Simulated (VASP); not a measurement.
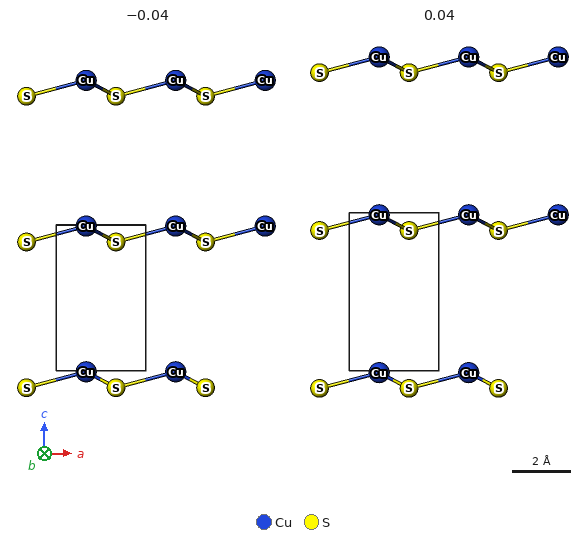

Crystalline CuS (set up in P3m1), held at several strains, with the atoms relaxed (per unit of the tabulated number the cell is strained by 1.0 along c). The picture shows the first and the last member. Style: ball-and-stick. Shown: the cell of the calculation, repeated 2 × 1 × 2 with one cell outlined, along the b axis.

Computed with VASP 6.6.1: PBE, VASP PAW PBE potentials, recommended. Set-up: plane-wave cutoff 520 eV; k-point mesh 9 × 9 × 5; occupations fermi-dirac; smearing width 0.05 eV; no spin polarisation.

```csv
strain,energy (meV/atom)
−0.04,−1.18
−0.02,?
−0.01,−0.28
0.0,0.00
0.01,0.28
0.02,0.55
0.04,1.06
```

Q: Fill in the missing row.

A: A parabola through three neighbouring rows (−0.04, −0.01, 0.0) gives, with Lagrange weights, (0.1667)(−1.18) + (1.3333)(−0.28) + (−0.5000)(0.00) = −0.57 meV/atom. The calculation gives −0.58 meV/atom. The estimate is 0.01 meV/atom too high. The lowest tabulated energy lies at −0.04, so the unstrained cell isn't a minimum along this strain at this level.

The whole series:

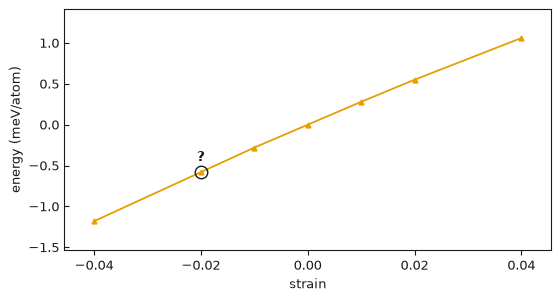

Time and hardware: 7 timed runs behind this (PBE relaxation; inputs of 2 atoms) needed 49 to 95 s of wall time each (median 58 s), on one MPI rank of Intel Xeon 6975P-C (Granite Rapids). Launch command: `mpirun -np 1 vasp_std > vasp.out`. The hosts were shared, so the times are rough.
